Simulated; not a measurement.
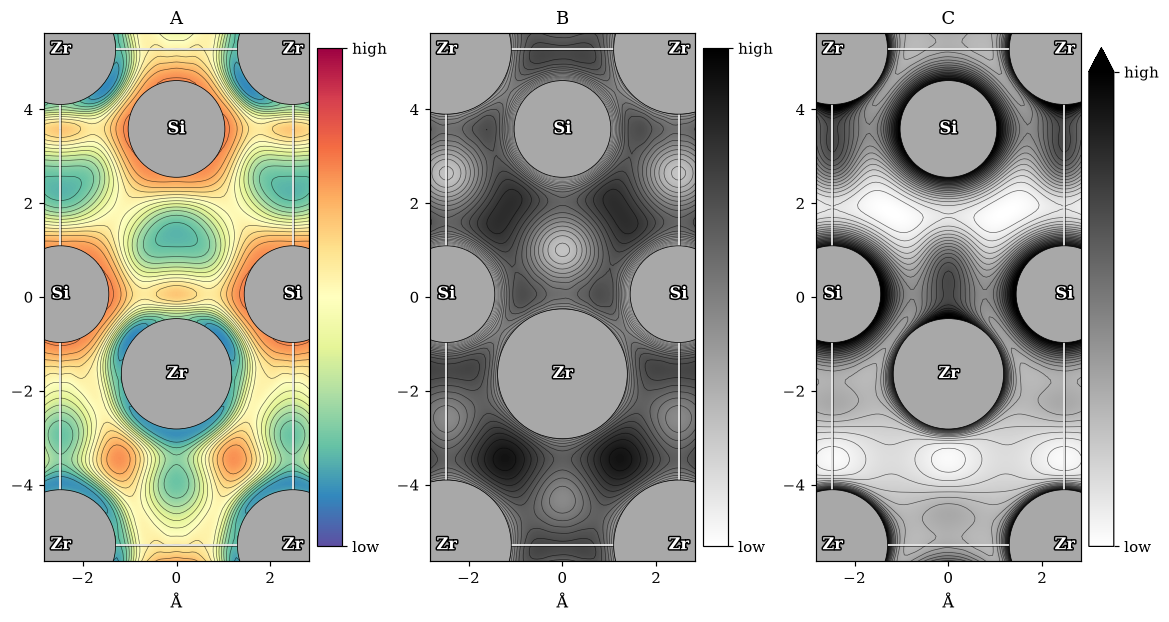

Zr3Si: 3 fields on the (110) plane of the conventional cell, with unlabelled colour scales. Grey discs cover the atomic cores.

Space group P6₃/mmc; a cell that goes back to a database of computed crystals (as listed there, or changed since), not necessarily the ambient phase.

All numbers below come from an electronic-structure code, DFT r2SCAN, scalar-relativistic, plane waves, PAW.

### The panels show electron localisation function, electrostatic potential energy of an electron and valence pseudo-density in some order. Assign them.

Panel A: electron localisation function. Panel B: electrostatic potential energy of an electron (low next to the atoms, rising into the space between them). Panel C: valence pseudo-density. From the grid: Zr–Si (3.00 Å): the density is about 0.21 e/Å³ at the midpoint; the ELF peaks at about 0.75 in the valence shell of Si, 1.0 Å from its nucleus, and is about 0.30 at the midpoint.

Timing: a run of the r2SCAN cell relaxation behind this (8 atoms in its input) took 92 s of wall time on 2 threads of virtual AMD Turin (Zen 5), with a peak memory of 0.98 GiB. The host was shared, and the program was a development build.
